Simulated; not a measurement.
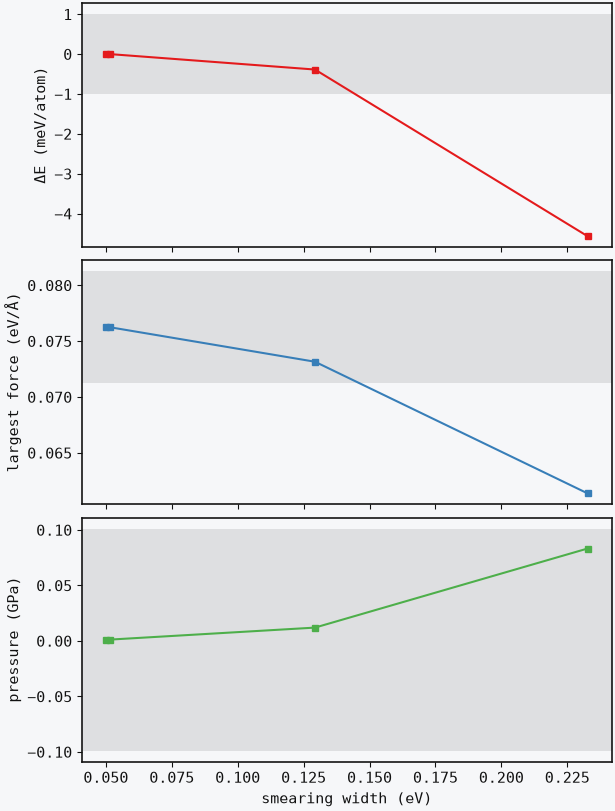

One cell, run at 4 values of the smearing width.
- system: CdHg3Te4 (P-43m, 16 atoms in the cell)
- method: DFT PBEsol, scalar-relativistic, plane waves, PAW; cutoff 420 eV, 2×2×2 k-mesh, Fermi–Dirac smearing
ΔE is the free energy less its value at the smallest setting, 0.05 eV.
Dashed lines or grey bands mark the tolerance: 1 meV/atom, 0.005 eV/Å and 0.1 GPa.
Values: 0.2327 eV, 0.1293 eV, 0.0517 eV and 0.05 eV.

**What is enough for the free energy to 1 meV/atom?**

The free energy is within 1 meV/atom of the smallest setting's value from 0.1293 eV down. It is off by −4.6 meV/atom at 0.2327 eV. The free energy falls with the width because it holds the −TS term of the fractional occupations.

**And the largest force, to 0.005 eV/Å?**

The largest force is within 0.005 eV/Å of the smallest setting's value from 0.1293 eV down. It is 0.061 eV/Å at 0.2327 eV and 0.076 eV/Å at 0.05 eV.

**And the pressure, to 0.1 GPa?**

The pressure is within 0.1 GPa of the smallest setting's value at every setting shown, 0.2327 eV included. The largest deviation is 0.08 GPa.

Timing: 4 timed runs behind this (PBEsol single point; inputs of 16 atoms) took 8.1 to 10 s of wall time each, on 4 threads of Intel Xeon at 2.7 GHz. Launch command: `dft run input.yaml --threads 4 --pin off --max-ram 9216MiB --backend cpu --events-out ev --progress --plain --runs-dir out`. The hosts were shared, so the times are rough. The program was a development build.
